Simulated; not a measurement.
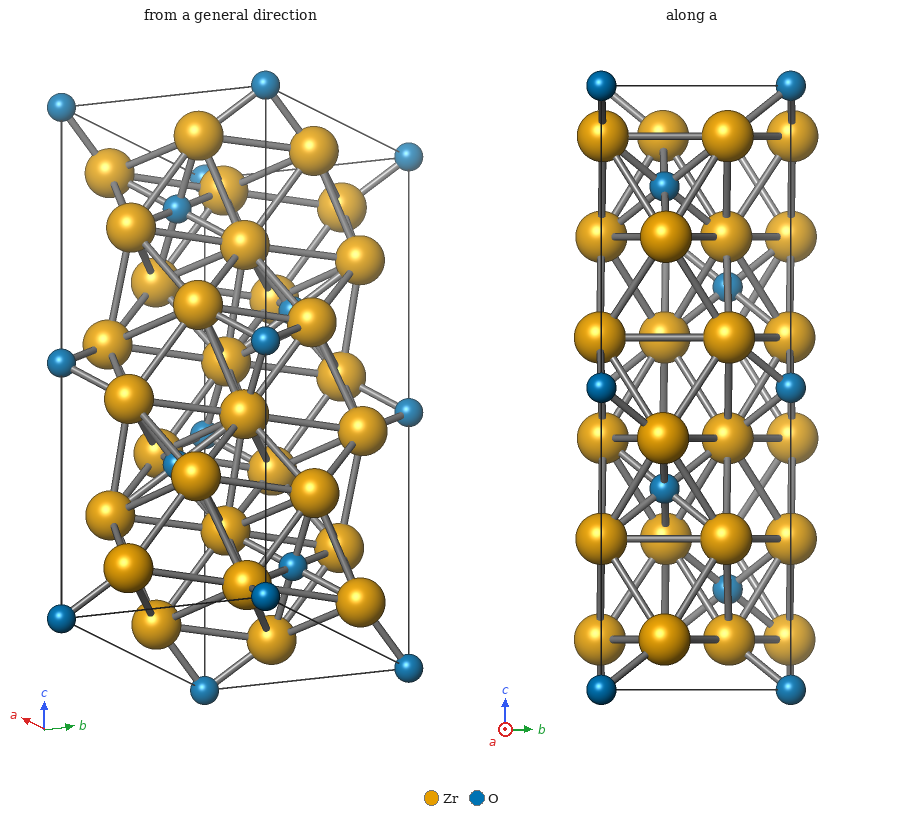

An orthographic ball-and-stick view of the structure, from a general direction and along the a axis. Thin lines show the conventional unit cell, with boundary atoms drawn in all their periodic places.

Cell dimensions are a = 5.658 Å, b = 5.658 Å, c = 15.628 Å, α = 90.00°, β = 90.00°, γ = 120.00°.

> Read off the composition.

Zr3O. The cell holds 18 Zr, 6 O, counting shared atoms by their share.

> State the lattice type.

Rhombohedral (trigonal R) lattice; the crystal system is trigonal.

The starting point was a structure listed in the Materials Project. It is drawn as it came out of a relaxation with DFT PBE, scalar-relativistic, plane waves, PAW.

Timing: the PBE cell relaxation behind this (8 atoms in its input) took 3.1 min of wall time on one thread of Arm Neoverse V2, with a peak memory of 0.73 GiB. The host was shared, so the time is rough. The program was a development build.
